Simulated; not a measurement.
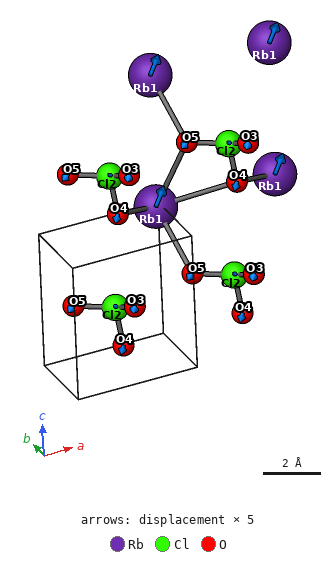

This is a relaxation of crystalline RbClO3 (set up in R3m). The starting structure is drawn; blue arrows show the displacements (the part carried along by the change of the cell is left out), 5 times their true length.

A ball-and-stick model of the cell of the calculation, repeated 2 × 1 × 2 with one cell outlined, seen slightly off an axis.

Case: relaxed again under DFT LDA, scalar-relativistic, plane waves, PAW.

Computed with DFT LDA, scalar-relativistic, plane waves, PAW.

Input
```yaml
crystal:
  lattice:
    - [3.0325541226, 1.750845939, 3.1324169948]
    - [-3.0325541226, 1.750845939, 3.1324169948]
    - [0.0, -3.501691878, 3.1324169948]
  atoms:
    - { symbol: Rb, position: [-0.0235392427, -0.0235392427, -0.0235392427] }
    - { symbol: Cl, position: [0.4662629565, 0.4662629565, 0.4662629565] }
    - { symbol: O, position: [0.5397421751, 0.1388919361, 0.5397421751] }
    - { symbol: O, position: [0.5397421751, 0.5397421751, 0.1388919361] }
    - { symbol: O, position: [0.1388919361, 0.5397421751, 0.5397421751] }
basis:
  ecutwfc: 420
kpoints:
  mp_grid: { grid: [6, 6, 6] }
hamiltonian:
  xc: lda
scf:
  occupations: { method: gaussian, width: 0.02 }
output:
  forces: true
  stress: true
  eigenvalues: true
relax:
  adjacent_minimum: "off"
  f_tol: 0.005
  max_steps: 50
  cell: { stress_tol: 0.05 }
```

Launched with:
```bash
dft run input.yaml --threads 1 --pin off --max-ram 2560MiB --backend cpu --events-out ev --progress --plain --runs-dir out
```

### Which element moves most?

Rubidium: up to 0.20 Å, against 0.08 Å for oxygen.

### What did the optimiser do to the structure, and how much energy did it gain?

The largest move relative to the cell is that of Rb1, 0.20 Å along [1 1 1]. By element the largest moves are Rb 0.20 Å, O 0.08 Å, Cl 0.03 Å. The volume changes by −22.3 %, with a = b = c 4.698 → 4.270 Å (−9.1 %), α 80.4° → 86.9°, β 80.4° → 86.9°, γ 80.4° → 86.9°. Some distances before and after: Rb1–O3 4.275 → 3.359 Å, Rb1–O3 (another image) 3.184 → 2.991 Å, Rb1–O3 (another image) 3.060 → 2.927 Å, Cl2–O3 1.513 → 1.494 Å. New bonds form: Rb1–O3 (4.27 → 3.36 Å), Rb1–O4 (4.27 → 3.36 Å), Rb1–O5 (4.27 → 3.36 Å). Bond angles that change, for instance: Rb1–O5–Rb1 144.5° → 158.2°, Rb1–O5–Rb1 97.6° → 92.3°, Rb1–O5–Cl2 102.0° → 99.1°. The space group stays R3m (No. 160). The energy falls by 0.272 eV per cell of the calculation in 13 accepted moves (18 points after the start). The largest force component goes from 0.65 to 0.00063 eV/Å. The pressure goes from −4.52 to −0.01 GPa. The line search rejected the trial steps at points 6, 16 of the run, counted from 0. At 3 points the geometry stayed and the basis and grid were re-selected for the new cell (energy shift of 24.5 meV per cell of the calculation at most each time). The run took 59 s on 1 thread of Intel(R) Xeon(R) 6975P-C (Granite Rapids), on a shared host, peak memory 0.43 GiB.
